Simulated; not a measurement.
## Electronic structure of Sr2LiReO6 in real space

Input file:

```
crystal:
  lattice:
    - [0.0, 3.9258488576, 3.9258488576]
    - [3.9258488576, 0.0, 3.9258488576]
    - [3.9258488576, 3.9258488576, 0.0]
  atoms:
    - { symbol: Li, position: [0.5, 0.5, 0.5] }
    - { symbol: Sr, position: [0.25, 0.25, 0.25] }
    - { symbol: Sr, position: [0.75, 0.75, 0.75] }
    - { symbol: Re, position: [0.0, 0.0, 0.0] }
    - { symbol: O, position: [0.7604852967, 0.2395147033, 0.2395147033] }
    - { symbol: O, position: [0.2395147033, 0.7604852967, 0.7604852967] }
    - { symbol: O, position: [0.2395147033, 0.7604852967, 0.2395147033] }
    - { symbol: O, position: [0.7604852967, 0.2395147033, 0.7604852967] }
    - { symbol: O, position: [0.2395147033, 0.2395147033, 0.7604852967] }
    - { symbol: O, position: [0.7604852967, 0.7604852967, 0.2395147033] }
basis:
  ecutwfc: 420
kpoints:
  mp_grid: { grid: [6, 6, 6] }
hamiltonian:
  xc: pbe
  dispersion: d3bj
scf:
  occupations: { method: gaussian, width: 0.02 }
output:
  forces: true
  stress: true
  eigenvalues: true
  write_density: true
  write_potential: true
  elf: true
  volumetric_format: npy
relax:
  adjacent_minimum: "off"
  f_tol: 0.025
  max_steps: 70
  cell: { stress_tol: 0.12 }
```

Launched as:

```sh
dft run input.yaml --threads 2 --pin off --max-ram 5120MiB --backend cpu --events-out ev --progress --plain --runs-dir out
```

Below, planes, directions and counts refer to the conventional cell (a = 7.85 Å, b = 7.85 Å, c = 7.85 Å, α = 90.00°, β = 90.00°, γ = 90.00°).

The fields are those of the relaxed geometry.

Space group Fm-3m; a cell that goes back to a database of computed crystals (as listed there, or changed since), not necessarily the ambient phase; computed without spin polarisation.

Computed with an electronic-structure code, DFT PBE+D3(BJ), scalar-relativistic, plane waves, PAW.

In a PAW calculation such maps are meaningful between the atoms, not at the nuclei.

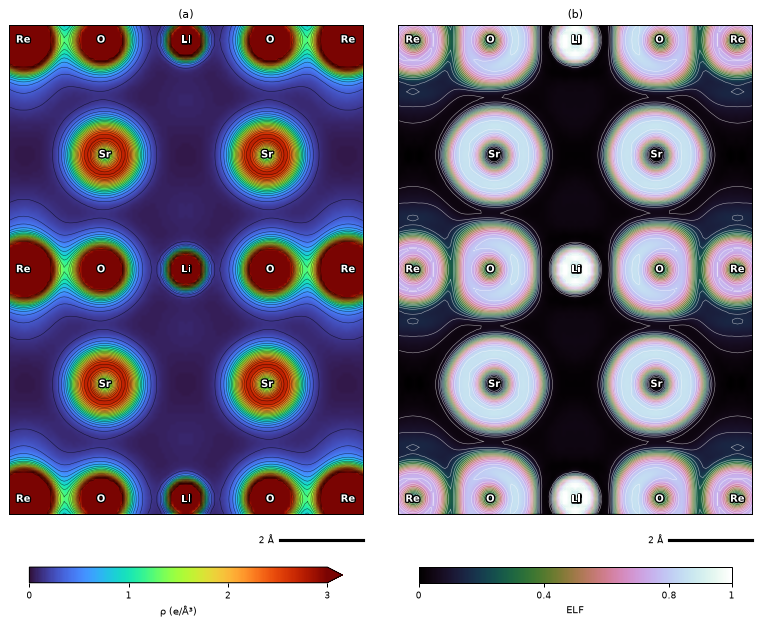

Figure 1. (a) valence electron density; (b) electron localisation function on the (101) plane of the conventional cell.

> Describe what can be read from this map.

- Atoms in the plane: Li, Sr, Re and O.
- Re–O (1.88 Å): ρ at the midpoint is about 1.3 e/Å³; the ELF peaks at about 0.80 in the valence shell of O, 0.6 Å from its nucleus, and drops to about 0.25 between the two atoms (no shared electron pair shows on this line).
- Li–O (2.05 Å): ρ at the midpoint is about 0.28 e/Å³; the ELF peaks at about 0.85 in the valence shell of O, 0.6 Å from its nucleus, and falls to about 0 next to Li (a closed-shell, largely ionic contact).
- Sr–O (2.78 Å): the density is about 0.14 e/Å³ at the midpoint; the ELF is about 0.05 at the midpoint (an ionic contact with no shared pair).
- Between the atoms the lowest density in this plane is 0.03 e/Å³.
- The features right at Li, Sr and Re lie inside the PAW spheres, where the map follows smoothed inner orbitals and isn't to be read closely.

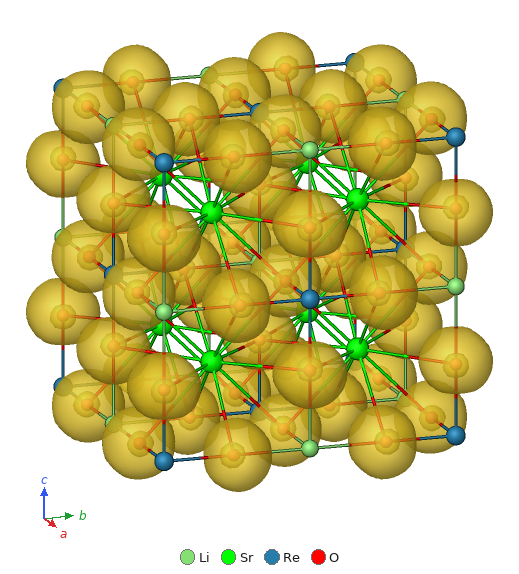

Figure 2. Isosurface of the ELF at 0.65 (yellow), seen slightly off an axis. Core shells and regions of very low density are left out. Sticks mark near contacts.

> Where are the electrons localised?

The surface consists of 24 regions wrapped around O (the valence shell of each), counted in one cell of 40 atoms. Regions shared between cells count once.

> Metal or insulator at this level of theory?

It is gapped, with a Kohn–Sham gap of 1.8 eV at the computed k-points, an upper bound to the gap of this method.

Time and hardware: the PBE+D3(BJ) cell relaxation behind this (10 atoms in its input) took 4.6 s of wall time on 2 threads of Intel Xeon Platinum 8581C (Emerald Rapids), with a peak memory of 0.54 GiB. The host was shared, and the program was a development build.
